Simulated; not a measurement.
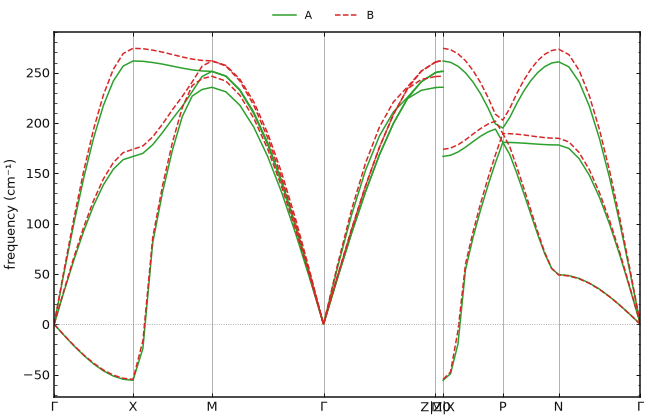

The figure compares two calculations of the phonon dispersion along Γ–X–M–Γ–Z|Z0–M|X–P–N–Γ. The first is for Cu, space group I4/mmm (No. 139).

Cell as given: a = 2.441 Å, b = 2.441 Å, c = 2.441 Å, α = 107.66°, β = 107.66°, γ = 113.15°; 1 atom.

How it was computed, with an electronic-structure code: harmonic phonon frequencies at points of high symmetry, interpolated from the force constants of a q mesh with the long-range term in polar insulators, imaginary frequencies are negative; plane waves with PAW datasets, Γ-centred k mesh. Level: LDA, no spin polarisation.

- wave cutoff: 420 eV
- k mesh: 24×24×24
- occupations: Fermi–Dirac
- smearing width: 0.15 eV
- volume relative to the relaxed cell: 1.02
- phonon method: linear response
- q mesh: 2×2×2

In the second, the cell is compressed by 2.0 % in volume, to 10.94 Å³/atom.

Question: Which of A and B is the second calculation, and what did the change do?

Answer: B. The highest frequency on the path rises from 261.5 to 274.1 cm⁻¹ (+4.8 %), the lowest frequency at X goes from 55.6i to 54.7i cm⁻¹ and the lowest frequency on the path goes from 55.6i to 54.7i cm⁻¹. The shift of the highest frequency on the path amounts to a Grüneisen parameter of 2.38. Both cells are dynamically unstable.

For both, limits of the calculation: levels loosely converged; metal sensitive to the k mesh; vibrations at or below zero.

Timing: of two timed runs behind this (LDA phonon), the shorter needed 4.1 min of wall time and the longer 4.6 min, on one thread of Intel Xeon Platinum 8488C (Sapphire Rapids). Launch command: `dft run input.yaml --threads 1 --pin off --max-ram 3072MiB --backend cpu --events-out ev --progress --plain --runs-dir out`. The hosts were shared, and the program was a development build.
